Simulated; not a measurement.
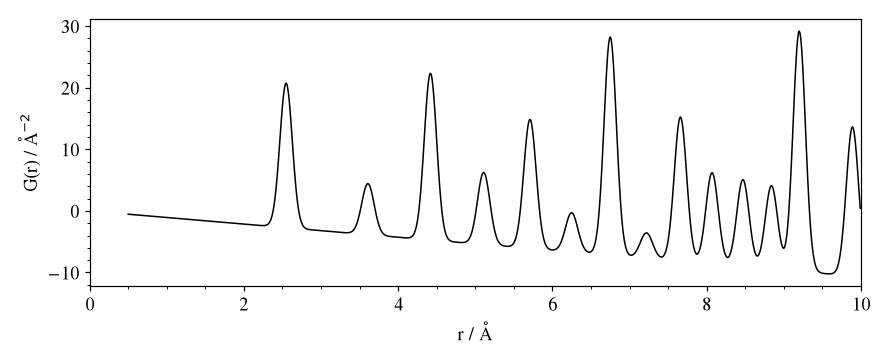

Computed X-ray G(r), with each pair weighted by the product of the atomic numbers (X-ray weights at Q = 0) and a uniform peak width σ = 0.08 Å. No termination ripples are included.

Candidate structures:

A. 
```cif
data_structure
_symmetry_space_group_name_H-M 'I4/mmm'
_symmetry_Int_Tables_number 139
_cell_length_a 3.9910
_cell_length_b 3.9910
_cell_length_c 17.7137
_cell_angle_alpha 90.000
_cell_angle_beta 90.000
_cell_angle_gamma 90.000
_cell_volume 282.14
loop_
_atom_site_label
_atom_site_type_symbol
_atom_site_symmetry_multiplicity
_atom_site_Wyckoff_symbol
_atom_site_fract_x
_atom_site_fract_y
_atom_site_fract_z
_atom_site_occupancy
Co1 Co 2 a 0.00000 0.00000 0.00000 1
```

B. 
Space group Fm-3m (No. 225). a = 3.610 Å, b = 3.610 Å, c = 3.610 Å, α = 90.00°, β = 90.00°, γ = 90.00°
| atom | site | symmetry | x | y | z |
| --- | --- | --- | --- | --- | --- |
| Co | 4a | m-3m | 0.0000 | 0.0000 | 0.0000 |

All cells are input geometries of electronic-structure calculations (not necessarily at equilibrium).

### Which candidate gives this PDF?

Candidate B, Co, Fm-3m (first clear peaks at 2.55 Å (Co–Co) and 3.61 Å (Co–Co)). A would give first clear peaks at 3.99 Å (Co–Co) and 5.64 Å (Co–Co).

Of two timed runs behind this (inputs of 2 atoms; 1 unconverged or failed), the shorter lasted 18 s of wall time and the longer 15 min, on 2 threads (processor not recorded). The program was a development build.
